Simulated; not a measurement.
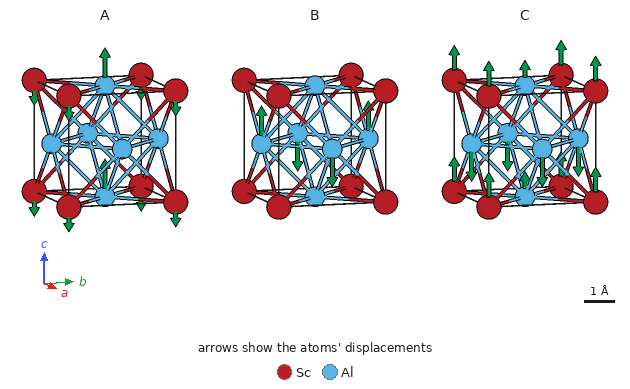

Modes of crystalline ScAl3 relaxed at 18 GPa, space group Pm-3m (No. 221), at the zone centre (one member of each degenerate set). Displacements are drawn as green arrows; their common scale and sign are arbitrary. The picture is a ball-and-stick view of the cell of the calculation, seen slightly off an axis.

Level of theory: DFT LDA, scalar-relativistic, plane waves, PAW.

The frequencies depend somewhat on the k-mesh and the smearing.

Question: Which are infrared-active and which Raman-active?

Answer: A is T₁u, infrared-active by symmetry (306 cm⁻¹). B is T₂u, silent by symmetry (neither infrared- nor Raman-active) (320 cm⁻¹). C is T₁u, infrared-active by symmetry (423 cm⁻¹). The crystal has a centre of inversion, so no mode is both. In a metal the free carriers screen the infrared response.

The LDA phonon run behind this took 48 s on one thread of Intel Xeon 6975P-C (Granite Rapids), with a peak memory of 1.2 GiB. The host was shared, so the time is rough. The program was a development build.
